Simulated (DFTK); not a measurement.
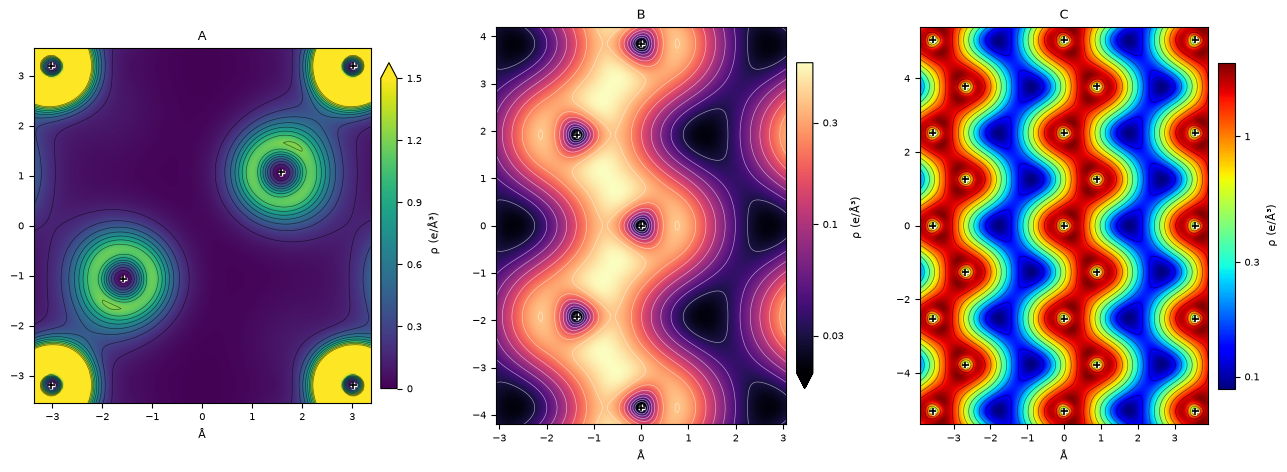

The valence pseudo-density of 3 systems, each on a plane through atoms (crosses mark nuclei in the plane).

Theory: Kohn-Sham DFT of a periodic cell, PBE, dojo.nc.sr.PBE.v0_4_1.standard.upf in DFTK.

System 1: Si, the (101) plane of the conventional cell. Space group Fd-3m; a cell that goes back to a database of computed crystals (as listed there, or changed since), not necessarily the ambient phase.

```yaml
crystal:
  lattice:
    - [5.44370, 0.00000, 0.00000]
    - [0.00000, 5.44370, 0.00000]
    - [0.00000, 0.00000, 5.44370]
  atoms:
    - { symbol: Si, position: [0.00000, 0.00000, 0.00000] }
    - { symbol: Si, position: [0.50000, 0.50000, 0.00000] }
    - { symbol: Si, position: [0.50000, 0.00000, 0.50000] }
    - { symbol: Si, position: [0.00000, 0.50000, 0.50000] }
    - { symbol: Si, position: [0.25000, 0.25000, 0.25000] }
    - { symbol: Si, position: [0.75000, 0.75000, 0.25000] }
    - { symbol: Si, position: [0.75000, 0.25000, 0.75000] }
    - { symbol: Si, position: [0.25000, 0.75000, 0.75000] }
```

System 2: C, the (101) plane of the conventional cell. Space group Fd-3m.

```xyz
8
Lattice="3.5667 0.0000 0.0000 0.0000 3.5667 0.0000 0.0000 0.0000 3.5667" Properties=species:S:1:pos:R:3 pbc="T T T"
C     0.8917    0.8917    0.8917
C     2.6751    2.6751    0.8917
C     2.6751    0.8917    2.6751
C     0.8917    2.6751    2.6751
C     0.0000    0.0000    0.0000
C     1.7834    1.7834    0.0000
C     1.7834    0.0000    1.7834
C     0.0000    1.7834    1.7834
```

System 3: ZrS2, the (110) plane of the conventional cell. Space group P-3m1; a cell that goes back to a database of computed crystals (as listed there, or changed since), not necessarily the ambient phase.

```xyz
3
Lattice="3.6914 0.0000 0.0000 -1.8457 3.1968 0.0000 0.0000 0.0000 6.0411" Properties=species:S:1:pos:R:3 pbc="T T T"
Zr    0.0000    0.0000    0.0000
S     0.0000    2.1312    1.4372
S     1.8457    1.0656    4.6038
```

### Which map belongs to which system?

Panel A is system 3, ZrS2: the plane holds Zr and S. Zr–S (2.57 Å): ρ is about 0.43 e/Å³ halfway. Panel B is system 1, Si: the plane holds Si. Si–Si (2.36 Å): the density is about 0.57 e/Å³ at the midpoint. Panel C is system 2, C: the plane holds C. C–C (1.54 Å): ρ at the midpoint is about 1.6 e/Å³.

Cost: 3 timed runs behind this (PBE single point; inputs of 2 to 3 atoms) took 35 s to 4.2 min of wall time each, on one thread of various AMD EPYC and Intel Xeon processors. Launch command: `julia --threads=1 run.jl`. The hosts were shared with other jobs, which can slow a run.
